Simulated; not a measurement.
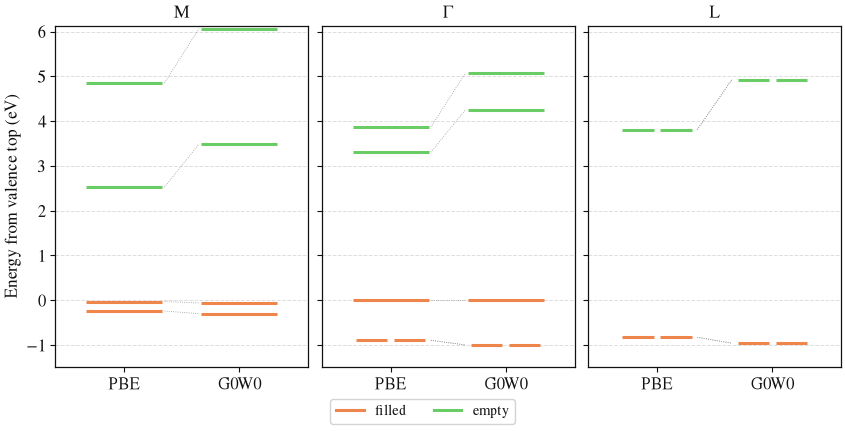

Levels at M, Γ and L in PBE and in G0W0, each set counted from its own valence top. Degenerate partners of corrected states are drawn at the same energy.

System: NiAs-type BaO, space group P6_3/mmc, 4 atoms in the cell, relaxed with r2SCAN; a = 3.787 Å, c = 6.617 Å (hexagonal axes). Starting point: PBE, built-in PAW set, no spin polarisation, no spin-orbit coupling, 6×6×2 k mesh, 420 eV cutoff, fixed occupations. Many-body step: G0W0 with empty bands 245, screening cutoff 120 eV and frequency treatment contour deformation.

> By how much does the gap open?

Over the k points that were corrected, the smallest gap goes from 2.53 eV in PBE (Γ to M) to 3.49 eV in G0W0 (Γ to M), a change of +0.96 eV (+38 %).

> Is the correction a rigid shift of the empty levels?

Counted from the valence top, the lowest empty level moves by +0.96 eV at M, +0.94 eV at Γ and +1.11 eV at L; over the 12 points that were corrected the shifts run from +0.94 to +1.11 eV: a spread of 0.17 eV on a mean of 1.04 eV, so one scissor shift describes this level only roughly. The top filled level also moves against the valence top, by −0.13 eV at L.

> What are the quasiparticle weights at the band edges?

The quasiparticle weight (renormalisation factor) lies between 0.72 and 0.82 for the top filled and first empty levels.

| k point | PBE direct gap (eV) | G0W0 direct gap (eV) |
| --- | --- | --- |
| M | 2.55 | 3.55 |
| Γ | 3.31 | 4.25 |
| L | 4.64 | 5.88 |

The k mesh is coarse (spacing up to 0.47 Å⁻¹), so the values aren't converged. Spin-orbit coupling is left out, which matters for Ba. The usual form of BaO is rocksalt. Bands, cutoffs and mesh are finite, so these values aren't at the basis limit.

Timing: the run behind this (4 atoms in its input) took 88 s (wall time) on 2 threads of Arm Neoverse V2, with a peak memory of 0.55 GiB. Launch command: `dft run input.yaml --threads 2 --pin off --max-ram 2211MiB --backend cpu --events-out ev --progress --plain --runs-dir out`. The host was shared with other jobs. The program was a development build.
